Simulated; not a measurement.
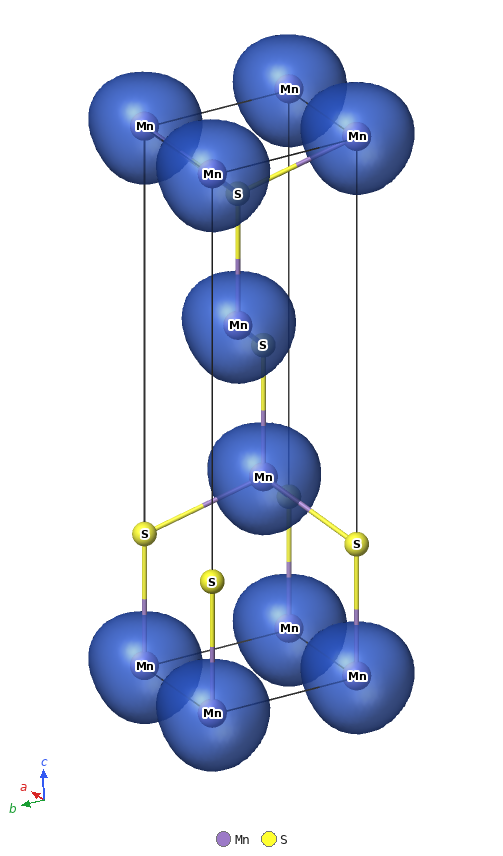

The picture shows: MnS. Isosurfaces of the spin density (up minus down) at +0.15 (blue) and −0.15 e/Å³ (red), seen at an oblique angle. Sticks mark near contacts.

Space group R3m (the run itself found Cm); changed on purpose from its base cell (band edges of the strained film's bulk); spin-polarised.

All numbers below come from DFT PBE, scalar-relativistic, plane waves, PAW.

Core electrons are frozen (PAW), and the valence fields are smoothed inside the atomic spheres.

Where is the spin, and how is it ordered?

The largest spin moments sit on Mn: +4.1 μB (×3) in one cell of 6 atoms, with smaller moments on other sites: S (up to +0.12 μB): parallel main moments, as the calculation's own cell holds one site of this kind. The cell of the calculation (2 atoms) carries 4.9 μB of net spin moment. Only one sign reaches the isovalue.

Cost: the PBE single point behind this (2 atoms in its input) took 32 s on 2 threads of Arm Neoverse V1, with a peak memory of 0.61 GiB. The host was shared with other jobs. The program was a development build.
